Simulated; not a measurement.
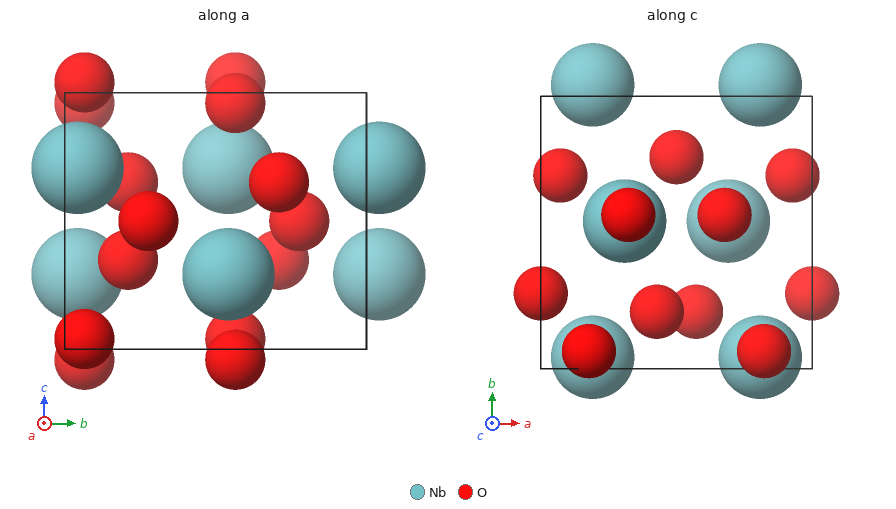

We look at a spheres-only model of the crystal along the a axis and along the c axis. One conventional unit cell is framed, with atoms on its boundary repeated.

Nb₂O₅, space group C2 (No. 5), a = 6.44 Å, b = 5.50 Å, c = 5.50 Å, α = 90.00°, β = 121.73°, γ = 90.00°.

Results below were computed with DFT PBEsol, scalar-relativistic, plane waves, PAW; the settings were plane-wave cutoff 420 eV, k-points about 0.22 Å⁻¹ apart, Gaussian smearing of 0.05 eV, no spin polarisation.

> What is the electronic character?

A semiconductor at this level, with a gap of 1.68 eV on the k-mesh (the true edges may lie between mesh points, so the gap can be somewhat smaller).

> How far is the cell from zero pressure?

The computed pressure is -3.0 GPa (stretched: it would shrink). The stress isn't hydrostatic: its largest component is 20.6 GPa in size.

Source of the structure: a structure listed in the Materials Project. The cell was then strained or its atoms displaced on purpose. It was run through an electronic-structure code as a DFT input.

At this level of theory the run's own cell isn't at rest (forces up to 4.8 eV/Å), so its distances can differ from those at equilibrium, the more so the softer the solid.

The PBEsol single point behind this (7 atoms in its input) took 21 s of wall time on 2 threads of Arm Neoverse V2, with a peak memory of 0.49 GiB. Command: `dft run input.yaml --threads 2 --pin off --max-ram 5120MiB --backend cpu --events-out ev --progress --plain --runs-dir out`. The host was shared with other jobs. The program was a development build.
